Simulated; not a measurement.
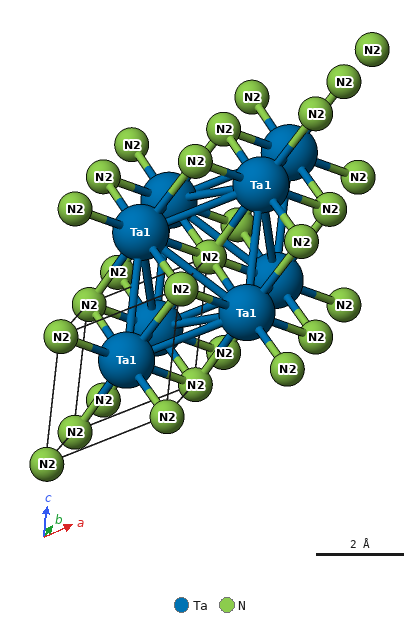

Figure 1. The input geometry of run 1 (ball-and-stick view of the cell of the calculation, repeated 2 × 2 × 2, seen slightly off an axis; atoms are numbered from 1 in the order of the input). An atom can appear more than once, as a periodic image. Near neighbours in the periodic cell (some may lie outside the picture): Ta has 6 N at 2.13 to 2.23 Å and 12 Ta at 3.08 Å; N has 6 Ta at 2.13 to 2.23 Å.

## Two runs on TaN

System: TaN (2 atoms in the cell).
Method of run 1: DFT r2SCAN, scalar-relativistic, plane waves, PAW, no spin polarisation.

The structure derives from an entry of the Crystallography Open Database. Text and figures count atoms from 1; the logs count them from 0 in places.

### Input, run 1
```yaml
crystal:
  lattice:
    - [0.0, 2.179, 2.179]
    - [2.179, 0.0, 2.179]
    - [2.179, 2.179, 0.0]
  atoms:
    - { symbol: Ta, position: [0.5, 0.5, 0.5] }
    - { symbol: "N", position: [0.0114731528, 0.0114731528, -0.0114731528] }
basis:
  ecutwfc: 500
kpoints:
  mp_grid: { grid: [18, 18, 18] }
hamiltonian:
  xc: r2scan
scf:
  occupations: { method: gaussian, width: 0.15 }
output:
  forces: true
  stress: true
  eigenvalues: true
  write_density: true
  write_potential: true
  elf: true
  volumetric_format: npy
```

Command:
```bash
dft run input.yaml --threads 1 --pin off --max-ram 2560MiB --backend cpu --events-out ev --progress --plain --runs-dir out
```

Hardware: 1 thread of Intel Xeon @ 2.50GHz (Skylake/Cascade Lake), 32 GiB of memory available, shared host.

### Output, shortened to warnings, some set-up lines, iterations and results (run 1)
```
Basis set: ecut = 500 eV, 531 PW (Γ), exchange–correlation on 96×96×96 points (64 copies of the dense FFT grid, shifted against one another)
Symmetry: 8 space group operations
k-points: 480 of 5832 (time reversal used)
Initial density: superposition of atomic densities (neutral atoms: chi_scale 0, normalization atom), corrected by the library's trained network
[...]
SCF iter   1: F=—  HF=-10330.956004 eV  |F-HF|=—  |Δ(HF+E_count)|=         —  Δρ=7.33e-3  dr2=3.39e-3  dr2_τ=1.45e-1  ethr=1.77e-3  ⟨swp⟩=5.6  Hψ=78288  notcnv=0  defer=82
SCF iter   2: F=—  HF=-10331.031980 eV  |F-HF|=—  |Δ(HF+E_count)|=   7.60e-2  Δρ=6.22e-3  dr2=5.13e-3  dr2_τ=3.32e-4  ethr=1.88e-5  ⟨swp⟩=2.0  Hψ=18483  notcnv=0  defer=1192
SCF iter   3: F=—  HF=-10331.032208 eV  |F-HF|=—  |Δ(HF+E_count)|=   2.28e-4  Δρ=3.75e-3  dr2=9.22e-4  dr2_τ=1.67e-4  ethr=1.88e-5  ⟨swp⟩=2.2  Hψ=8908  notcnv=0  defer=1192
SCF iter   4: F=—  HF=-10331.032887 eV  |F-HF|=—  |Δ(HF+E_count)|=   6.78e-4  Δρ=1.61e-3  dr2=5.39e-4  dr2_τ=4.59e-5  ethr=5.12e-6  ⟨swp⟩=2.1  Hψ=9648  notcnv=0  defer=1192
SCF iter   5: F=—  HF=-10331.032801 eV  |F-HF|=—  |Δ(HF+E_count)|=   8.61e-5  Δρ=9.09e-4  dr2=1.93e-4  dr2_τ=5.40e-6  ethr=2.99e-6  ⟨swp⟩=1.0  Hψ=6945  notcnv=0  defer=1192
SCF iter   6: F=—  HF=-10331.032766 eV  |F-HF|=—  |Δ(HF+E_count)|=   3.45e-5  Δρ=3.35e-4  dr2=2.64e-5  dr2_τ=7.99e-7  ethr=1.07e-6  ⟨swp⟩=1.3  Hψ=7425  notcnv=0  defer=1192
SCF iter   7: F=—  HF=-10331.032763 eV  |F-HF|=—  |Δ(HF+E_count)|=   3.16e-6  Δρ=8.17e-5  dr2=1.50e-6  dr2_τ=4.87e-8  ethr=1.47e-7  ⟨swp⟩=2.1  Hψ=8795  notcnv=0  defer=1192
SCF iter   8: F=-10331.032763 eV  HF=-10331.032763 eV  |F-HF|=3.33e-8  |Δ(HF+E_count)|=   1.01e-7  Δρ=1.76e-5  dr2=6.56e-8  dr2_τ=3.10e-9  ethr=5.56e-10  ⟨swp⟩=11.7  Hψ=53535 …
SCF 1 converged in 8 iterations: F = -10331.032763 eV  dr2 = 6.56e-8
SCF converged after 8 iterations
Free energy (F): -10331.032763 eV
Harris-Foulkes:  -10331.032763 eV  (|F-HF|=3.33e-8)
Internal energy: -10331.023772 eV  (E = F + TS)
E sigma→0 (E₀):  -10331.028267 eV
Entropy (-TS):   -0.008991 eV (-4.496 meV/atom)
Fermi energy:    22.422090 eV
--- Per-component energies (eV) ---
  E_band       = -49.481625
  E_kinetic    = 505.275183
  E_local      = -566.387945  (includes V_loc(G=0)·N_el)
  E_nonlocal   = 60.166961
  E_hartree    = 193.110305
  E_xc         = -266.464020
  E_vxc        = -309.654236  (∫ρ·V_xc dr)
  E_paw        = -8552.655187  (= ΣΔE_a)
  E_vpaw       = -141.106415  (= ΣTr[D̂ρ^β])
  E_aug_tail   = 0.000081  (compensation charges beyond the density's cutoff)
  E_vtau       = 16.001881  (kinetic-family band-sum trace: ∫τ·v_τ [+ j·A + Jᵃ·Aᵃ] dr)
  E_ewald      = -1703.283306
  E_core_change = -0.785845  (= ΣΔE_core)
  E_smearing   = -0.008991  (= −TS)
  E_closure    = -0.000000  (closes the sum)
  Σ components = -10331.032763   (vs F -10331.032763, Δ=0.00e0)
--- Forces (eV/Å), atoms counted from 1 ---
  atom   1  Ta     0.00000000     0.00000000     0.44709834
  atom   2  N      0.00000000     0.00000000    -0.44706872
  max |Σ_I F_I| component: 2.96e-5 eV/Å
--- Stress (GPa, compression-positive) ---
        9.786089       0.000000       0.000000
        0.000000       9.786089       0.000000
        0.000000       0.000000      11.125751
  P = ⅓ Tr σ = 10.2326 GPa (102.326 kbar)
```

For run 2 the input was changed thus:
```diff
-    - { symbol: "N", position: [0.0114731528, 0.0114731528, -0.0114731528] }
+    - { symbol: "N", position: [-0.0028682882, -0.0028682882, 0.0028682882] }
```

How does run 2 compare with run 1?

With the same functional and potentials, run 2 lies 5.2 meV per atom lower. The pressure goes from 10.23 to 9.81 GPa. The largest force goes from 0.447 to 0.109 eV/Å. The number of SCF iterations is the same.

### Output, shortened to warnings, some set-up lines, iterations and results (run 2)
```
Basis set: ecut = 500 eV, 531 PW (Γ), exchange–correlation on 96×96×96 points (64 copies of the dense FFT grid, shifted against one another)
Symmetry: 8 space group operations
k-points: 480 of 5832 (time reversal used)
Initial density: superposition of atomic densities (neutral atoms: chi_scale 0, normalization atom), corrected by the library's trained network
[...]
SCF iter   1: F=—  HF=-10330.966188 eV  |F-HF|=—  |Δ(HF+E_count)|=         —  Δρ=7.31e-3  dr2=3.41e-3  dr2_τ=1.44e-1  ethr=1.77e-3  ⟨swp⟩=5.6  Hψ=78189  notcnv=0  defer=86
SCF iter   2: F=—  HF=-10331.042358 eV  |F-HF|=—  |Δ(HF+E_count)|=   7.62e-2  Δρ=6.24e-3  dr2=5.18e-3  dr2_τ=3.22e-4  ethr=1.89e-5  ⟨swp⟩=2.0  Hψ=18539  notcnv=0  defer=1184
SCF iter   3: F=—  HF=-10331.042610 eV  |F-HF|=—  |Δ(HF+E_count)|=   2.51e-4  Δρ=3.74e-3  dr2=9.13e-4  dr2_τ=1.84e-4  ethr=1.89e-5  ⟨swp⟩=2.1  Hψ=8925  notcnv=0  defer=1184
SCF iter   4: F=—  HF=-10331.043234 eV  |F-HF|=—  |Δ(HF+E_count)|=   6.25e-4  Δρ=1.68e-3  dr2=4.70e-4  dr2_τ=4.80e-5  ethr=5.07e-6  ⟨swp⟩=2.1  Hψ=9806  notcnv=0  defer=1184
SCF iter   5: F=—  HF=-10331.043182 eV  |F-HF|=—  |Δ(HF+E_count)|=   5.21e-5  Δρ=1.01e-3  dr2=2.35e-4  dr2_τ=7.89e-6  ethr=2.61e-6  ⟨swp⟩=1.0  Hψ=6952  notcnv=0  defer=1184
SCF iter   6: F=—  HF=-10331.043140 eV  |F-HF|=—  |Δ(HF+E_count)|=   4.19e-5  Δρ=3.60e-4  dr2=3.09e-5  dr2_τ=8.62e-7  ethr=1.30e-6  ⟨swp⟩=1.4  Hψ=7524  notcnv=0  defer=1184
SCF iter   7: F=—  HF=-10331.043136 eV  |F-HF|=—  |Δ(HF+E_count)|=   4.35e-6  Δρ=8.17e-5  dr2=1.49e-6  dr2_τ=4.57e-8  ethr=1.72e-7  ⟨swp⟩=2.0  Hψ=8559  notcnv=0  defer=1184
SCF iter   8: F=-10331.043135 eV  HF=-10331.043136 eV  |F-HF|=3.23e-8  |Δ(HF+E_count)|=   9.88e-8  Δρ=1.69e-5  dr2=6.14e-8  dr2_τ=2.75e-9  ethr=5.56e-10  ⟨swp⟩=11.7  Hψ=53698 …
SCF 1 converged in 8 iterations: F = -10331.043135 eV  dr2 = 6.14e-8
SCF converged after 8 iterations
Free energy (F): -10331.043135 eV
Harris-Foulkes:  -10331.043136 eV  (|F-HF|=3.23e-8)
Internal energy: -10331.034099 eV  (E = F + TS)
E sigma→0 (E₀):  -10331.038617 eV
Entropy (-TS):   -0.009037 eV (-4.518 meV/atom)
Fermi energy:    22.431099 eV
--- Per-component energies (eV) ---
  E_band       = -49.485733
  E_kinetic    = 505.211321
  E_local      = -565.882025  (includes V_loc(G=0)·N_el)
  E_nonlocal   = 60.133622
  E_hartree    = 192.884636
  E_xc         = -266.451463
  E_vxc        = -309.631286  (∫ρ·V_xc dr)
  E_paw        = -8552.638679  (= ΣΔE_a)
  E_vpaw       = -141.086247  (= ΣTr[D̂ρ^β])
  E_aug_tail   = 0.000078  (compensation charges beyond the density's cutoff)
  E_vtau       = 15.997557  (kinetic-family band-sum trace: ∫τ·v_τ [+ j·A + Jᵃ·Aᵃ] dr)
  E_ewald      = -1703.505743
  E_core_change = -0.785845  (= ΣΔE_core)
  E_smearing   = -0.009037  (= −TS)
  E_closure    = 0.000000  (closes the sum)
  Σ components = -10331.043135   (vs F -10331.043135, Δ=0.00e0)
--- Forces (eV/Å), atoms counted from 1 ---
  atom   1  Ta    -0.00000000     0.00000000    -0.10948588
  atom   2  N      0.00000000     0.00000000     0.10946938
  max |Σ_I F_I| component: 1.65e-5 eV/Å
--- Stress (GPa, compression-positive) ---
        9.785609       0.000000       0.000000
        0.000000       9.785609       0.000000
        0.000000      -0.000000       9.870134
  P = ⅓ Tr σ = 9.8138 GPa (98.138 kbar)
```

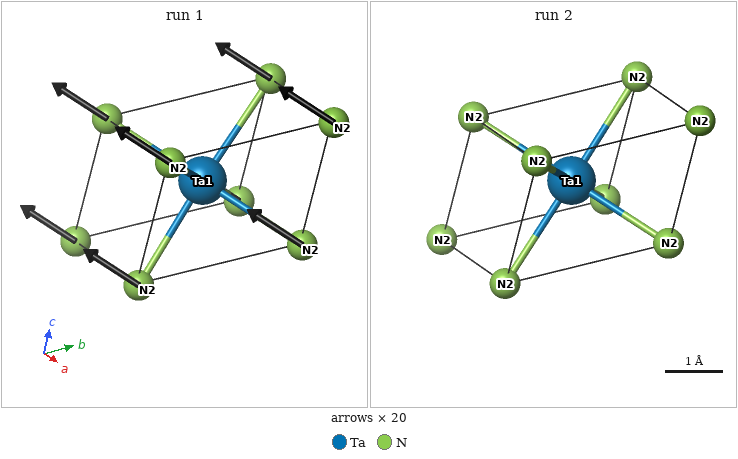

Figure 2. The two input geometries at one scale (ball-and-stick view of the cell of the calculation, seen slightly off an axis). The black arrows on the first give the shifts of the atoms relative to the cell, magnified 20 times. The largest move is that of N2, 0.062 Å. Ta stays in place. The cell doesn't change. Among the contacts that change: Ta1–N2 2.129 → 2.191 Å.

### The two runs side by side

| quantity | run 1 | run 2 |
| --- | --- | --- |
| outcome | converged | converged |
| free energy per atom (eV) | −5165.5164 | −5165.5216 |
| energy per atom, smearing taken to zero (eV) | −5165.5141 | −5165.5193 |
| gap on the mesh (eV) | 0.00 | 0.00 |
| pressure (GPa) | 10.23 | 9.81 |
| largest force (eV/Å) | 0.447 | 0.109 |
| SCF iterations | 8 | 8 |
| irreducible k-points | 480 | 480 |
| plane waves at Γ | 531 | 531 |
| wall time (shared host) | 55 s | 66 s |

For both runs: Spin–orbit coupling is left out, which matters for Ta. For run 1: The cell is under a pressure of 10.2 GPa at this level, so it is not at its volume of zero pressure. For run 2: The cell is under a pressure of 9.8 GPa at this level, so it is not at its volume of zero pressure.
